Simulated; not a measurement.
# Molecular dynamics, with input and output: InP

InP (F-43m, 16 atoms in the cell), computed with DFT PBE, scalar-relativistic, plane waves, PAW, no spin polarisation.

The structure derives from an entry of the Crystallography Open Database. It belongs to a series of runs on one base structure; here: dynamics (npt_langevin) at 450 K, volume × 1.01. Figures and captions count atoms from 1; the log counts them from 0 in places.

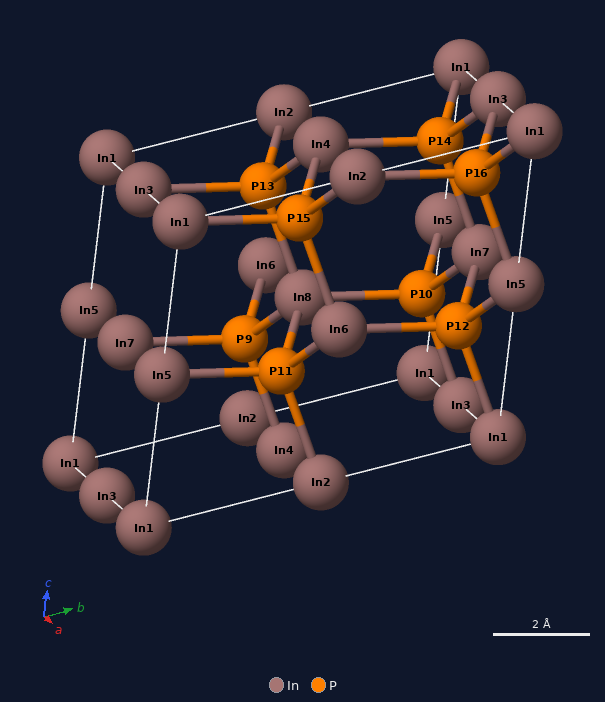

The starting structure (ball-and-stick view of the cell of the calculation, seen slightly off an axis; atoms are numbered from 1 in the order of the input).

**Results in brief**

- outcome: finished
- mean temperature over the second half: 246 K
- trajectory: 24 steps, 36 fs
- ensemble: npt_langevin
- temperature in the input: 450.0 K
- time step: 1.5 fs
- space group of the start (tolerance 0.01 Å): F-43m (216)
- electrons treated: 144
- potential energy (free energy of the electrons) (last step): −50831.5808 eV
- Fermi energy (last step): 6.586 eV
- pressure (without the kinetic term) (last step): −1.65 GPa
- largest force (length of the vector) (last step): 0.998 eV/Å
- hardware: 4 threads of Intel Xeon (Sapphire Rapids), 256 GiB of memory available, shared host
- wall time: 1.8 min (CPU time 6 min)
- peak memory: 1.2 GiB

**Notes**

The program warns: the SCF threshold is looser than advised for the printed stress. So short a trajectory is not equilibrated. The logged temperature at the start can lie below the typed one, since it is counted over all degrees of freedom.

**The input**
```yaml
crystal:
  lattice:
    - [5.8804719038, 0.0, 5.8804719038]
    - [5.8804719038, 5.8804719038, 0.0]
    - [0.0, 5.8804719038, 5.8804719038]
  atoms:
    - { symbol: In, position: [0.0, 0.0, 0.0] }
    - { symbol: In, position: [0.0, 0.5, 0.0] }
    - { symbol: In, position: [0.5, 0.0, 0.0] }
    - { symbol: In, position: [0.5, 0.5, 0.0] }
    - { symbol: In, position: [0.0, 0.0, 0.5] }
    - { symbol: In, position: [0.0, 0.5, 0.5] }
    - { symbol: In, position: [0.5, 0.0, 0.5] }
    - { symbol: In, position: [0.5, 0.5, 0.5] }
    - { symbol: P, position: [0.375, 0.375, 0.375] }
    - { symbol: P, position: [0.375, 0.875, 0.375] }
    - { symbol: P, position: [0.875, 0.375, 0.375] }
    - { symbol: P, position: [0.875, 0.875, 0.375] }
    - { symbol: P, position: [0.375, 0.375, 0.875] }
    - { symbol: P, position: [0.375, 0.875, 0.875] }
    - { symbol: P, position: [0.875, 0.375, 0.875] }
    - { symbol: P, position: [0.875, 0.875, 0.875] }
basis:
  ecutwfc: 420
kpoints:
  mp_grid: { grid: [2, 2, 2], shift: [0.5, 0.5, 0.5] }
hamiltonian:
  xc: pbe
scf:
  occupations: { method: fermi_dirac, width: 0.0388 }
  lower_state_search: "off"
  convergence: { dr2_threshold: 1.0e-07 }
output:
  forces: true
  stress: true
md:
  timestep: 1.5
  n_steps: 24
  ensemble: npt_langevin
  temperature: 450.0
  initial_velocities: maxwell_boltzmann
  seed: 84364
  friction: 0.005
  pressure: 0.0
```

Command:
```bash
dft run input.yaml --threads 4 --pin off --max-ram 5120MiB --backend cpu --events-out ev --progress --plain --runs-dir out
```

**Log**
```
Warning: md: disabling space-group detection — thermal motion breaks the input geometry's symmetry, so no spatial operation reduces the k-mesh or symmetrises the density; time reversal is kept, so that k and −k are solved as one point where they differ and the mesh holds both, and exact exchange and, on two spinor components, a DFT+U term hold to it where the run has them: on two components no moment then forms, and a state that bears one, which a typed moment (crystal.atoms[].spin; refused beside efield: under a hybrid functional) reaches, can lie lower, under hf by electronvolts; crystal.symmetry.detect: false (a key that needs symmetry detection or time reversal refuses this as the deck is read) with time_reversal: false beside it drops time reversal too
Warning: md.ensemble: scf.convergence.dr2_threshold = 1e-7 eV (the SCF's general default) is looser than the 8e-8 eV advised for a trajectory that moves its cell on the stress, at its friction, temperature and timestep (5e-9 eV for each atom of the cell: 16). What an SCF threshold leaves in a stress goes as its square root, and in the free energy as the threshold itself, and one threshold admits the most on a small cell: of the crystals measured, under no hybrid functional and no lock of the moments, on runs that ended without the residual-converged pass, on stresses that held no estimate of that error, the worst erred by over 100 MPa in a component at 1e-7 eV an atom and by under 5 at 1e-10. Set scf.convergence.dr2_threshold to 8e-8 eV or tighter. The threshold is an SCF's pass mark: one that does not reach it within its budget of iterations ends unconverged, or closes short of it on a stop that the run arms, and scf.convergence.dr2_threshold's page says what that costs each kind of run
Engine: dft, x86_64-unknown-linux-gnu
Pseudopotentials: kind: paw
Pseudopotential: In, paw, valence charge 13, recommended cutoff 420 eV (normal), In.paw
Pseudopotential: P, paw, valence charge 5, recommended cutoff 420 eV (normal), P.paw
Functional definition: PBE
  parameter kappa = 0.804
  parameter beta = 0.06672455060314922
  exchange = pbe_x(kappa = kappa, mu = beta*pi^2/3)
  correlation = pbe_c(beta = beta)
Crystal: 16 atoms, lattice volume = 406.693 Å³
Basis set: ecut = 420 eV (smoothed over ±3.0 %; plane waves to 437.0 eV, density to 1747.9 eV), 8393 PW (Γ), exchange–correlation on 120×120×120 points (8 copies of the dense FFT grid, shifted against one another)
Bands: 88, of which v1, the nominal top of the filled ones, is band 72 counted from 1 (71 counted from 0)
Symmetry: 1 space group operations
k-points: 4 of 8 (time reversal used)
Non-local potential: In, projectors of the file, l = 0: 2, l = 1: 2, l = 2: 2, l = 3: 2
Non-local potential: P, projectors of the file, l = 0: 2, l = 1: 2, l = 2: 2
PAW form: soft (Blöchl's): semilocal exchange-correlation on the pseudo side does not see the compensation charge
PAW one-centre angular grid: In, 590 points (default); XC on 64 Gauss nodes
PAW one-centre angular grid: P, 110 points (default); XC on 64 Gauss nodes
Initial density: superposition of atomic densities (neutral atoms: chi_scale 0, normalization atom), corrected by the library's trained network
Initial wavefunctions: pseudopotential atomic-orbital guess
Functional: x = pbe(κ = 0.804, μ = 0.2195149727645171), c = pbe(β = 0.06672455060314922)
SCF iter   1: F=—  HF=-50831.935038 eV  |F-HF|=—  |Δ(HF+E_count)|=         —  Δρ=2.40e-3  dr2=3.67e-2  ethr=1.77e-3  ⟨swp⟩=8.0  Hψ=1579  notcnv=0  defer=3
preconditioner: auto → Resta (q_TF=auto, 2.295 Å⁻¹)  ε∞=3.8  [insulator: Δε(μ)=1.730 eV  Ē_g=13.277 eV  σ=0.039 eV  W_gap=1.00  n_scr=64 (ndim 8)  ℏωp=22.1 eV  f_vac=0.021  D(μ)=0.00/eV (n_scr^D=0)  ε∞_Penn≈3.8]
SCF iter   2: F=—  HF=-50831.926454 eV  |F-HF|=—  |Δ(HF+E_count)|=   8.58e-3  Δρ=1.26e-3  dr2=8.57e-3  ethr=2.55e-5  ⟨swp⟩=3.0  Hψ=782  notcnv=0  defer=32
SCF iter   3: F=—  HF=-50831.926205 eV  |F-HF|=—  |Δ(HF+E_count)|=   2.49e-4  Δρ=2.88e-4  dr2=4.43e-4  ethr=5.95e-6  ⟨swp⟩=2.0  Hψ=425  notcnv=0  defer=32
SCF iter   4: F=—  HF=-50831.926570 eV  |F-HF|=—  |Δ(HF+E_count)|=   3.65e-4  Δρ=9.46e-5  dr2=6.82e-5  ethr=3.08e-7  ⟨swp⟩=3.0  Hψ=720  notcnv=0  defer=32
SCF iter   5: F=—  HF=-50831.926850 eV  |F-HF|=—  |Δ(HF+E_count)|=   2.80e-4  Δρ=2.67e-5  dr2=3.73e-6  ethr=4.73e-8  ⟨swp⟩=3.0  Hψ=599  notcnv=0  defer=32
SCF iter   6: F=—  HF=-50831.926858 eV  |F-HF|=—  |Δ(HF+E_count)|=   8.33e-6  Δρ=5.43e-6  dr2=1.17e-7  ethr=2.59e-9  ⟨swp⟩=3.2  Hψ=730  notcnv=0  defer=32
SCF iter   7: F=-50831.926858 eV  HF=-50831.926858 eV  |F-HF|=3.49e-9  |Δ(HF+E_count)|=   2.08e-7  Δρ=1.54e-6  dr2=1.68e-8  ethr=6.94e-11  ⟨swp⟩=5.0  Hψ=1126  notcnv=0
SCF 1 converged in 7 iterations: F = -50831.926858 eV  dr2 = 1.68e-8
  greatest PAW one-centre occupation: 0.981 electrons in one spin orbital (limit 2), on the In atom at site 7 (counted from 0), in its partial waves of l = 2
md step     0: t =     0.00 fs  T =   421.9 K  F+E_penalty+E_count = -50831.92685820 eV  E_kin = 0.872505 eV  conserved = -50831.28733368 eV  P_inst = 2.8465 GPa  V = 406.6928 Å³  selection 1  (7 SCF iters)
Crystal: 16 atoms, lattice volume = 406.714 Å³
Initial density: handed on by an earlier stage of this run
Initial wavefunctions: those handed on with the density
iter 1 solved again at ethr=4.16e-7 eV; its pass at ethr=3.10e-3 eV (dr2=6.00e-4 eV) is discarded
SCF iter   1: F=—  HF=-50831.923691 eV  |F-HF|=—  |Δ(HF+E_count)|=         —  Δρ=4.58e-4  dr2=7.88e-4  ethr=4.16e-7  ⟨swp⟩=4.2  Hψ=2044  notcnv=0
preconditioner: auto → Resta (q_TF=auto, 2.295 Å⁻¹)  ε∞=3.8  [insulator: Δε(μ)=1.738 eV  Ē_g=13.261 eV  σ=0.039 eV  W_gap=1.00  n_scr=64 (ndim 8)  ℏωp=22.1 eV  f_vac=0.015  D(μ)=0.00/eV (n_scr^D=0)  ε∞_Penn≈3.8]
SCF iter   2: F=—  HF=-50831.923550 eV  |F-HF|=—  |Δ(HF+E_count)|=   1.41e-4  Δρ=2.27e-4  dr2=1.63e-4  ethr=4.16e-7  ⟨swp⟩=3.0  Hψ=647  notcnv=0
SCF iter   3: F=—  HF=-50831.923540 eV  |F-HF|=—  |Δ(HF+E_count)|=   9.36e-6  Δρ=5.16e-5  dr2=1.02e-5  ethr=1.14e-7  ⟨swp⟩=3.0  Hψ=613  notcnv=0
SCF iter   4: F=—  HF=-50831.923739 eV  |F-HF|=—  |Δ(HF+E_count)|=   1.98e-4  Δρ=8.24e-6  dr2=4.76e-7  ethr=7.06e-9  ⟨swp⟩=3.0  Hψ=667  notcnv=0
SCF iter   5: F=-50831.923739 eV  HF=-50831.923739 eV  |F-HF|=4.04e-8  |Δ(HF+E_count)|=   1.69e-7  Δρ=3.42e-6  dr2=6.64e-8  ethr=6.94e-11  ⟨swp⟩=5.2  Hψ=1153  notcnv=0
SCF 2 converged in 5 iterations: F = -50831.923739 eV  dr2 = 6.64e-8
md step     1: t =     1.50 fs  T =   450.3 K  F+E_penalty+E_count = -50831.92373907 eV  E_kin = 0.931395 eV  conserved = -50831.28741355 eV  P_inst = 2.8609 GPa  V = 406.7139 Å³  selection 1  (5 SCF iters)
[... from here on the SCF iterations and repeated set-up lines of each step are left out, up to the last step ...]
SCF 3 converged in 5 iterations: F = -50831.915417 eV  dr2 = 7.30e-8
md step     2: t =     3.00 fs  T =   452.2 K  F+E_penalty+E_count = -50831.91541654 eV  E_kin = 0.935314 eV  conserved = -50831.28742731 eV  P_inst = 2.8438 GPa  V = 406.8630 Å³  selection 1  (5 SCF iters)
SCF 4 converged in 5 iterations: F = -50831.902097 eV  dr2 = 8.02e-8
md step     3: t =     4.50 fs  T =   483.8 K  F+E_penalty+E_count = -50831.90209709 eV  E_kin = 1.000529 eV  conserved = -50831.28747788 eV  P_inst = 2.8200 GPa  V = 407.1745 Å³  selection 1  (5 SCF iters)
SCF 5 converged in 5 iterations: F = -50831.883794 eV  dr2 = 9.31e-8
md step     4: t =     6.00 fs  T =   487.1 K  F+E_penalty+E_count = -50831.88379366 eV  E_kin = 1.007423 eV  conserved = -50831.28744815 eV  P_inst = 2.7586 GPa  V = 407.6456 Å³  selection 1  (5 SCF iters)
SCF 6 converged in 3 iterations: F = -50831.861451 eV  dr2 = 4.77e-8
md step     5: t =     7.50 fs  T =   436.0 K  F+E_penalty+E_count = -50831.86145098 eV  E_kin = 0.901648 eV  conserved = -50831.28736276 eV  P_inst = 2.6492 GPa  V = 408.2511 Å³  selection 1  (3 SCF iters)
SCF 7 converged in 3 iterations: F = -50831.836554 eV  dr2 = 5.93e-8
md step     6: t =     9.00 fs  T =   396.9 K  F+E_penalty+E_count = -50831.83655358 eV  E_kin = 0.820816 eV  conserved = -50831.28732691 eV  P_inst = 2.5225 GPa  V = 409.0191 Å³  selection 1  (3 SCF iters)
SCF 8 converged in 4 iterations: F = -50831.810139 eV  dr2 = 6.71e-9
md step     7: t =    10.50 fs  T =   388.5 K  F+E_penalty+E_count = -50831.81013941 eV  E_kin = 0.803547 eV  conserved = -50831.28723680 eV  P_inst = 2.3891 GPa  V = 409.9422 Å³  selection 1  (4 SCF iters)
SCF 9 converged in 4 iterations: F = -50831.782896 eV  dr2 = 6.46e-9
md step     8: t =    12.00 fs  T =   373.4 K  F+E_penalty+E_count = -50831.78289559 eV  E_kin = 0.772319 eV  conserved = -50831.28722404 eV  P_inst = 2.2296 GPa  V = 411.0159 Å³  selection 1  (4 SCF iters)
SCF 10 converged in 3 iterations: F = -50831.755539 eV  dr2 = 9.53e-8
md step     9: t =    13.50 fs  T =   334.7 K  F+E_penalty+E_count = -50831.75553855 eV  E_kin = 0.692272 eV  conserved = -50831.28717906 eV  P_inst = 2.0287 GPa  V = 412.2835 Å³  selection 1  (3 SCF iters)
SCF 11 converged in 5 iterations: F = -50831.728586 eV  dr2 = 9.54e-8
md step    10: t =    15.00 fs  T =   311.8 K  F+E_penalty+E_count = -50831.72858565 eV  E_kin = 0.644766 eV  conserved = -50831.28714490 eV  P_inst = 1.8164 GPa  V = 413.6908 Å³  selection 1  (5 SCF iters)
SCF 12 converged in 4 iterations: F = -50831.704093 eV  dr2 = 9.40e-9
md step    11: t =    16.50 fs  T =   296.8 K  F+E_penalty+E_count = -50831.70409264 eV  E_kin = 0.613907 eV  conserved = -50831.28711988 eV  P_inst = 1.5825 GPa  V = 415.2706 Å³  selection 1  (4 SCF iters)
SCF 13 converged in 3 iterations: F = -50831.680670 eV  dr2 = 9.57e-8
md step    12: t =    18.00 fs  T =   308.7 K  F+E_penalty+E_count = -50831.68067038 eV  E_kin = 0.638438 eV  conserved = -50831.28714233 eV  P_inst = 1.3401 GPa  V = 417.0125 Å³  selection 1  (3 SCF iters)
SCF 14 converged in 3 iterations: F = -50831.657995 eV  dr2 = 5.88e-8
md step    13: t =    19.50 fs  T =   283.0 K  F+E_penalty+E_count = -50831.65799457 eV  E_kin = 0.585323 eV  conserved = -50831.28712198 eV  P_inst = 1.0627 GPa  V = 418.8747 Å³  selection 1  (3 SCF iters)
SCF 15 converged in 3 iterations: F = -50831.637295 eV  dr2 = 8.83e-8
md step    14: t =    21.00 fs  T =   254.8 K  F+E_penalty+E_count = -50831.63729509 eV  E_kin = 0.526942 eV  conserved = -50831.28710332 eV  P_inst = 0.7793 GPa  V = 420.7892 Å³  selection 1  (3 SCF iters)
SCF 16 converged in 4 iterations: F = -50831.620403 eV  dr2 = 7.08e-9
md step    15: t =    22.50 fs  T =   233.9 K  F+E_penalty+E_count = -50831.62040336 eV  E_kin = 0.483843 eV  conserved = -50831.28704271 eV  P_inst = 0.5089 GPa  V = 422.6481 Å³  selection 1  (4 SCF iters)
SCF 17 converged in 4 iterations: F = -50831.607972 eV  dr2 = 8.25e-9
md step    16: t =    24.00 fs  T =   224.3 K  F+E_penalty+E_count = -50831.60797225 eV  E_kin = 0.463915 eV  conserved = -50831.28704588 eV  P_inst = 0.2527 GPa  V = 424.4433 Å³  selection 1  (4 SCF iters)
SCF 18 converged in 3 iterations: F = -50831.598531 eV  dr2 = 3.82e-8
md step    17: t =    25.50 fs  T =   227.6 K  F+E_penalty+E_count = -50831.59853076 eV  E_kin = 0.470724 eV  conserved = -50831.28707582 eV  P_inst = 0.0062 GPa  V = 426.2213 Å³  selection 1  (3 SCF iters)
SCF 19 converged in 3 iterations: F = -50831.591530 eV  dr2 = 7.61e-8
md step    18: t =    27.00 fs  T =   244.1 K  F+E_penalty+E_count = -50831.59152993 eV  E_kin = 0.504833 eV  conserved = -50831.28712766 eV  P_inst = -0.2344 GPa  V = 428.0184 Å³  selection 1  (3 SCF iters)
SCF 20 converged in 3 iterations: F = -50831.586644 eV  dr2 = 6.92e-8
md step    19: t =    28.50 fs  T =   230.0 K  F+E_penalty+E_count = -50831.58664419 eV  E_kin = 0.475636 eV  conserved = -50831.28712337 eV  P_inst = -0.4867 GPa  V = 429.8015 Å³  selection 1  (3 SCF iters)
SCF 21 converged in 5 iterations: F = -50831.583730 eV  dr2 = 8.02e-8
md step    20: t =    30.00 fs  T =   230.6 K  F+E_penalty+E_count = -50831.58373018 eV  E_kin = 0.476871 eV  conserved = -50831.28712877 eV  P_inst = -0.7222 GPa  V = 431.5306 Å³  selection 1  (5 SCF iters)
SCF 22 converged in 4 iterations: F = -50831.581685 eV  dr2 = 1.29e-8
md step    21: t =    31.50 fs  T =   234.4 K  F+E_penalty+E_count = -50831.58168539 eV  E_kin = 0.484782 eV  conserved = -50831.28713640 eV  P_inst = -0.9451 GPa  V = 433.2004 Å³  selection 1  (4 SCF iters)
SCF 23 converged in 3 iterations: F = -50831.581343 eV  dr2 = 6.40e-8
md step    22: t =    33.00 fs  T =   232.4 K  F+E_penalty+E_count = -50831.58134263 eV  E_kin = 0.480561 eV  conserved = -50831.28712105 eV  P_inst = -1.1542 GPa  V = 434.7551 Å³  selection 1  (3 SCF iters)
SCF 24 converged in 4 iterations: F = -50831.581485 eV  dr2 = 7.36e-9
md step    23: t =    34.50 fs  T =   244.9 K  F+E_penalty+E_count = -50831.58148523 eV  E_kin = 0.506423 eV  conserved = -50831.28717264 eV  P_inst = -1.3448 GPa  V = 436.2396 Å³  selection 1  (4 SCF iters)
Crystal: 16 atoms, lattice volume = 437.627 Å³
iter 1 solved again at ethr=2.73e-7 eV; its pass at ethr=3.10e-3 eV (dr2=3.93e-4 eV) is discarded
SCF iter   1: F=—  HF=-50831.580762 eV  |F-HF|=—  |Δ(HF+E_count)|=         —  Δρ=3.41e-4  dr2=5.34e-4  ethr=2.73e-7  ⟨swp⟩=4.8  Hψ=2266  notcnv=0
preconditioner: auto → Resta (q_TF=auto, 2.267 Å⁻¹)  ε∞=3.7  [insulator: Δε(μ)=1.390 eV  Ē_g=12.979 eV  σ=0.039 eV  W_gap=1.00  n_scr=64 (ndim 8)  ℏωp=21.3 eV  f_vac=0.025  D(μ)=0.00/eV (n_scr^D=0)  ε∞_Penn≈3.7]
SCF iter   2: F=—  HF=-50831.580644 eV  |F-HF|=—  |Δ(HF+E_count)|=   1.18e-4  Δρ=1.61e-4  dr2=9.50e-5  ethr=2.73e-7  ⟨swp⟩=3.0  Hψ=658  notcnv=0
SCF iter   3: F=—  HF=-50831.580858 eV  |F-HF|=—  |Δ(HF+E_count)|=   2.14e-4  Δρ=4.27e-5  dr2=7.82e-6  ethr=6.60e-8  ⟨swp⟩=2.5  Hψ=558  notcnv=0
SCF iter   4: F=—  HF=-50831.580861 eV  |F-HF|=—  |Δ(HF+E_count)|=   2.48e-6  Δρ=7.54e-6  dr2=5.15e-7  ethr=5.43e-9  ⟨swp⟩=2.0  Hψ=451  notcnv=0
SCF iter   5: F=-50831.580861 eV  HF=-50831.580861 eV  |F-HF|=8.48e-8  |Δ(HF+E_count)|=   2.92e-7  Δρ=3.34e-6  dr2=7.09e-8  ethr=6.94e-11  ⟨swp⟩=5.2  Hψ=1202  notcnv=0
SCF 25 converged in 5 iterations: F = -50831.580861 eV  dr2 = 7.09e-8
md step    24: t =    36.00 fs  T =   251.2 K  F+E_penalty+E_count = -50831.58086133 eV  E_kin = 0.519574 eV  conserved = -50831.28716015 eV  P_inst = -1.5234 GPa  V = 437.6271 Å³  selection 1  (5 SCF iters)
Basis set: ecut = 420 eV, 8609 PW (Γ), exchange–correlation on 120×120×120 points (8 copies of the dense FFT grid, shifted against one another)
Initial wavefunctions: pseudopotential atomic-orbital guess (no wavefunctions were taken with the density)
iter 1 solved again at ethr=1.15e-7 eV; its pass at ethr=3.10e-3 eV (dr2=1.66e-4 eV) is discarded
SCF iter   1: F=—  HF=-50831.580621 eV  |F-HF|=—  |Δ(HF+E_count)|=         —  Δρ=4.05e-6  dr2=7.71e-8  ethr=1.15e-7  ⟨swp⟩=4.0  Hψ=2673  notcnv=0
preconditioner: auto → Resta (q_TF=auto, 2.267 Å⁻¹)  ε∞=3.7  [insulator: Δε(μ)=1.391 eV  Ē_g=12.978 eV  σ=0.039 eV  W_gap=1.00  n_scr=64 (ndim 8)  ℏωp=21.3 eV  f_vac=0.024  D(μ)=0.00/eV (n_scr^D=0)  ε∞_Penn≈3.7]
SCF iter   2: F=—  HF=-50831.580832 eV  |F-HF|=—  |Δ(HF+E_count)|=   2.11e-4  Δρ=2.39e-6  dr2=3.04e-8  ethr=5.36e-11  ⟨swp⟩=6.0  Hψ=1379  notcnv=0
SCF iter   3: F=-50831.580832 eV  HF=-50831.580832 eV  |F-HF|=5.94e-9  |Δ(HF+E_count)|=   6.35e-8  Δρ=8.23e-7  dr2=5.72e-9  ethr=2.11e-11  ⟨swp⟩=2.0  Hψ=1136  notcnv=0
SCF 26 converged in 3 iterations: F = -50831.580832 eV  dr2 = 5.72e-9
SCF converged after 3 iterations
Free energy (F): -50831.580832 eV
Harris-Foulkes:  -50831.580832 eV  (|F-HF|=5.94e-9)
Internal energy: -50831.580832 eV  (E = F + TS)
E sigma→0 (E₀):  -50831.580832 eV
Entropy (-TS):   -0.000000 eV (-0.000 meV/atom)
Fermi energy:    6.586181 eV
--- Per-component energies (eV) ---
  E_band       = -537.526582
  E_kinetic    = 2489.812923
  E_local      = -11592.940148  (includes V_loc(G=0)·N_el)
  E_nonlocal   = 3209.422610
  E_hartree    = 4560.448327
  E_xc         = -2204.562587
  E_vxc        = -1267.821700  (∫ρ·V_xc dr)
  E_paw        = -37800.244269  (= ΣΔE_a)
  E_vpaw       = -2496.900071  (= ΣTr[D̂ρ^β])
  E_aug_tail   = 0.000228  (compensation charges beyond the density's cutoff)
  E_ewald      = -9493.517915
  E_smearing   = -0.000000  (= −TS)
  E_closure    = 0.000000  (closes the sum)
  Σ components = -50831.580832   (vs F -50831.580832, Δ=0.00e0)
--- Forces (eV/Å), atoms counted from 1 ---
  atom   1  In    -0.10766705     0.26355440    -0.33951099
  atom   2  In     0.02479676    -0.36741987     0.08411904
  atom   3  In     0.44555049     0.03442255     0.33629642
  atom   4  In    -0.59156513    -0.57781902     0.18307466
  atom   5  In    -0.12369800     0.29551173    -0.27722097
  atom   6  In     0.25928801     0.54448572     0.00805018
  atom   7  In     0.78621088     0.52304121    -0.32433069
  atom   8  In    -0.15749437    -0.12365854    -0.83905215
  atom   9  P      0.41077189    -0.07901751     0.75927977
  atom  10  P     -0.32812666    -0.86061360     0.03705090
  atom  11  P     -0.10310555    -0.31930462    -0.08328136
  atom  12  P     -0.43220608    -0.31477195     0.49724172
  atom  13  P      0.03731514     0.74910691     0.01706480
  atom  14  P     -0.02954419    -0.26649789     0.48557934
  atom  15  P      0.27959263     0.21585048    -0.33585300
  atom  16  P     -0.37011444     0.28313259    -0.20850417
  max |Σ_I F_I| component: 4.33e-6 eV/Å
--- Stress (GPa, compression-positive) ---
       -1.596130      -0.686898      -0.066088
       -0.686898      -1.639790      -0.076422
       -0.066088      -0.076422      -1.714151
  P = ⅓ Tr σ = -1.6500 GPa (-16.500 kbar)
--- MD trajectory: 24 steps, t = 0.0 → 36.0 fs ---
  final state: T = 251.2 K   F+E_penalty+E_count = -50831.58086133 eV   E_kin = 0.519574 eV
  conserved energy: peak-to-peak 4.352e-4 eV (2.720e-5 eV/atom) over 36.0 fs
  cell: V = 437.6271 Å³ at the end; means of 25 rows, the approach among them: V = 419.0290 Å³, P_inst = 1.0755 GPa
  mean static stress (GPa): xx 0.9477  yy 0.8968  zz 0.8703  yz -0.0995  xz -0.1409  xy -0.7233
  the result is of one more SCF, on plane waves selected at the last cell: its energy does not rank with the rows'
```
